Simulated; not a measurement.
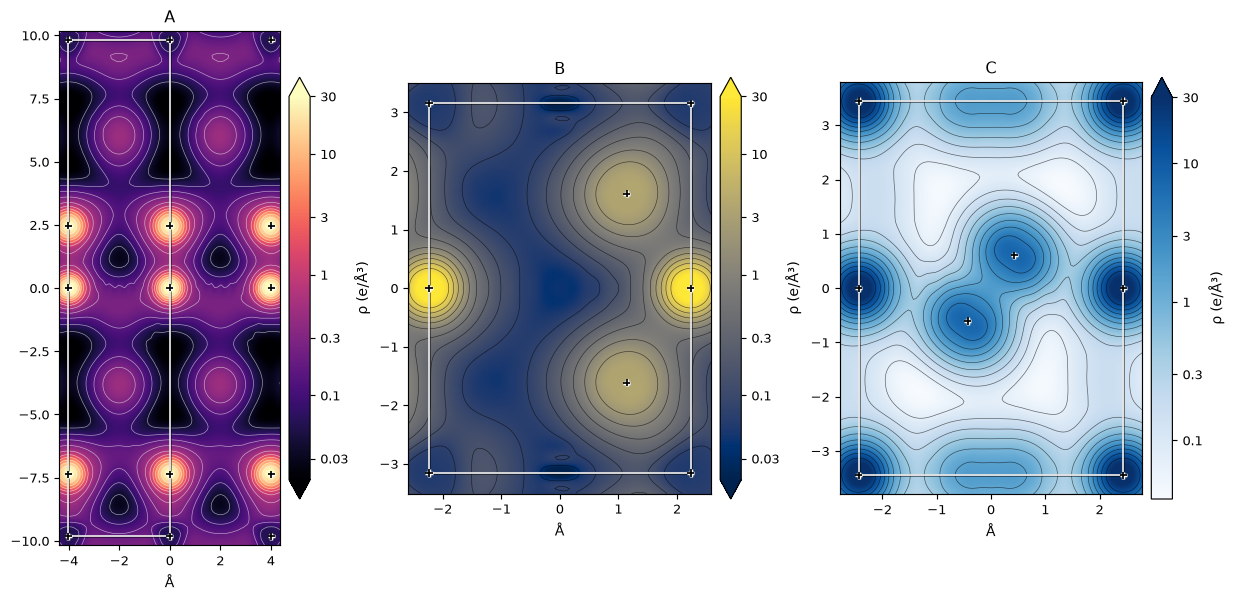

The valence electron density of 3 systems, each on a plane through atoms (crosses mark nuclei in the plane).

Computed with DFT r2SCAN, scalar-relativistic, plane waves, PAW.

System 1: AlGa$_{3}$N$_{4}$, the (101) plane of the conventional cell. Space group P-43m; a structure from a database of computed crystals, not necessarily the ambient phase.

```xyz
8
Lattice="4.4653 0.0000 0.0000 0.0000 4.4653 0.0000 0.0000 0.0000 4.4653" Properties=species:S:1:pos:R:3 pbc="T T T"
Al    0.0000    0.0000    0.0000
Ga    2.2327    2.2327    0.0000
Ga    2.2327    0.0000    2.2327
Ga    0.0000    2.2327    2.2327
N     3.3729    3.3729    1.0924
N     3.3729    1.0924    3.3729
N     1.0924    3.3729    3.3729
N     1.0924    1.0924    1.0924
```

System 2: AlGaAs$_{2}$, the (100) plane of the conventional cell. Space group R3m; a structure from a database of computed crystals, not necessarily the ambient phase.

```
Al Ga As
1.0
     4.01181    0.00000    0.00000
    -2.00591    3.47433    0.00000
     0.00000    0.00000   19.65075
Al Ga As
3 3 6
Direct
  0.66667 0.33333 0.33303
  0.33333 0.66667 0.66637
  0.00000 0.00000 0.99970
  0.33333 0.66667 0.16688
  0.00000 0.00000 0.50021
  0.66667 0.33333 0.83354
  0.00000 0.00000 0.12486
  0.66667 0.33333 0.45820
  0.33333 0.66667 0.79153
  0.33333 0.66667 0.29190
  0.00000 0.00000 0.62523
  0.66667 0.33333 0.95856
```

System 3: ZnO$_{2}$, the (110) plane of the conventional cell. Space group Pa-3; a structure from a database of computed crystals, not necessarily the ambient phase.

```
Zn O
1.0
     4.87253    0.00000    0.00000
     0.00000    4.87253    0.00000
     0.00000    0.00000    4.87253
Zn O
4 8
Direct
  0.00000 0.50000 0.50000
  0.50000 0.50000 0.00000
  0.50000 0.00000 0.50000
  0.00000 0.00000 0.00000
  0.41224 0.08776 0.91224
  0.08776 0.91224 0.41224
  0.91224 0.41224 0.08776
  0.58776 0.58776 0.58776
  0.41224 0.41224 0.41224
  0.08776 0.58776 0.91224
  0.91224 0.08776 0.58776
  0.58776 0.91224 0.08776
```

Q: Which map belongs to which system?

A: Panel A is system 2, AlGaAs$_{2}$: the plane holds Al, Ga and As. Al–As (2.46 Å): ρ is about 0.49 e/Å³ halfway. Panel B is system 1, AlGa$_{3}$N$_{4}$: the plane holds Al, Ga and N. Al–N (1.89 Å): the density is about 0.7 e/Å³ at the midpoint. Panel C is system 3, ZnO$_{2}$: the plane holds Zn and O. O–O (1.48 Å): ρ is about 1.8 e/Å³ halfway.

Wall times: r2SCAN single point (12 atoms), 8.3 s on 2 threads; r2SCAN cell relaxation (2 runs, 4 to 8 atoms), 68 s to 2.3 min each on 1 to 2 threads. They ran on various AMD EPYC and Intel Xeon processors. Launch command of the longest: `dft run input.yaml --threads 1 --pin off --max-ram 2560MiB --backend cpu --events-out ev --progress --plain --runs-dir out`. The times give a sense of scale, and aren't a controlled comparison. The hosts were shared, so the times are rough. The program was a development build.
